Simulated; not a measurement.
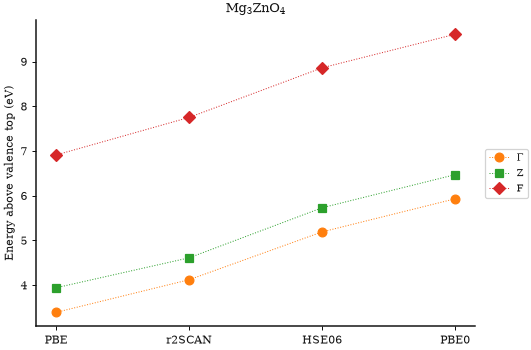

Lowest conduction level at each named k point, counted from the valence-band top at Z, by several methods on one cell of Mg$_{3}$ZnO$_{4}$, space group R-3m (No. 166), 8 atoms in the primitive cell, relaxed with r2SCAN; a = 2.986 Å, c = 29.206 Å (hexagonal axes). All runs are without spin-orbit coupling and carry no moments. In reduced coordinates of the cell that was run, Z is (0.5, 0.5, 0.5) and F is (0.5, 0.5, 0). The cell is at 6 GPa in PBE.

### Does HSE06 shift these levels rigidly from PBE?

The shifts are +1.80 eV at Γ, +1.79 eV at Z and +1.95 eV at F, and at points that aren't plotted +2.16 eV (L), +2.27 eV (B) and +2.28 eV (Q): over the named points that both runs hold, a spread of 0.49 eV on a mean of 2.04 eV, so one shift describes them only roughly.

### How do the methods rank at Γ?

From low to high: PBE 3.39, r2SCAN 4.12, HSE06 5.19, PBE0 5.93 eV.

### Do the methods agree on which of these conduction levels is lowest?

Yes: all put it at Γ.

| method | program | Γ (eV) | Z (eV) | F (eV) |
| --- | --- | --- | --- | --- |
| PBE | unnamed code | 3.39 | 3.94 | 6.91 |
| r2SCAN | unnamed code | 4.12 | 4.61 | 7.75 |
| HSE06 | unnamed code | 5.19 | 5.73 | 8.86 |
| PBE0 | unnamed code | 5.93 | 6.47 | 9.61 |

Settings. PBE: built-in PAW set, 10×10×10 k mesh, 420 eV cutoff, Fermi-Dirac smearing of 0.02 eV. r2SCAN: built-in PAW set, 10×10×10 k mesh, 500 eV cutoff, fixed occupations. HSE06: built-in PAW set, 6×6×6 k mesh, 420 eV cutoff, fixed occupations. PBE0: built-in PAW set, 6×6×6 k mesh, 420 eV cutoff, fixed occupations.

The cell comes from a database of computed structures, and whether it is the stable form of this composition wasn't checked. r2SCAN, HSE06 and PBE0: the PAW data sets were made with another functional. LDA, GGA and most meta-GGA functionals understate gaps. HSE06 and PBE0: the k mesh is thin for exact exchange. In reduced coordinates of the cell that was run, L is (0.5, 0, 0), B is (0.828, 0.5, 0.172) and Q is (0.664, 0.336, 0).

Wall times with 8 atoms in the input: PBE band structure, 7 s; r2SCAN single point, 13 s; PBE0 single point, 2.8 min; HSE06 single point, 2.8 min. They ran on 4 threads of Arm Neoverse V1. Launch command: `dft run input.yaml --threads 4 --pin off --max-ram 5529MiB --backend cpu --events-out ev --progress --plain --runs-dir out`. This isn't a like-for-like benchmark. The hosts were shared with other jobs. The program was a development build.
